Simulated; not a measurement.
Take the following structure.

```xyz
8
Lattice="3.8898 0.0000 0.0000 -1.9449 3.3687 0.0000 0.0000 0.0000 15.7438" Properties=species:S:1:pos:R:3 pbc="T T T"
In    0.0000    0.0000    9.2283
In    0.0000    0.0000    6.5155
In    0.0000    2.2458   14.3870
In    0.0000    2.2458    1.3568
Se    1.9449    1.1229   13.0611
Se    1.9449    1.1229    2.6828
Se    0.0000    2.2458   10.5480
Se    0.0000    2.2458    5.1959
```

### Work out the structure from the coordinates.

The solid is InSe. It belongs to space group P-6m2 (No. 187) and has a primitive hexagonal lattice. Counting shared atoms by their share gives 4 In, 4 Se, or 8 atoms. Each In atom has three Se and one In in a distorted tetrahedral arrangement (2.61 Å to Se, 2.71 Å to In) around it. Se is coordinated by three In in a trigonal pyramidal arrangement at 2.60 Å. The contacts within bonding distance build InSe layers parallel to (001).

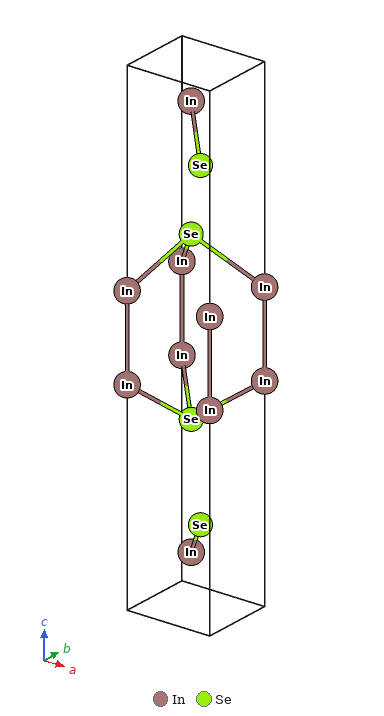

This ball-and-stick model is shown slightly off an axis. The wireframe shows the conventional unit cell. Colours: indium brown, selenium green.

The model was built from a structure listed in the Materials Project. It was relaxed at fixed volume with DFT PBE+D3(BJ), scalar-relativistic, plane waves, PAW.

At this level of theory the cell isn't at rest (compressed, at 5 GPa), so its distances can differ from those at equilibrium, the more so the softer the solid.

Cost: the PBE+D3(BJ) fixed-volume relaxation behind this (8 atoms in its input) needed 71 s of wall time on 2 threads of Intel Xeon 6975P-C (Granite Rapids), with a peak memory of 0.78 GiB. Launch command: `dft run input.yaml --threads 2 --pin off --max-ram 5120MiB --backend cpu --events-out ev --progress --plain --runs-dir out`. The host was shared with other jobs. The program was a development build.
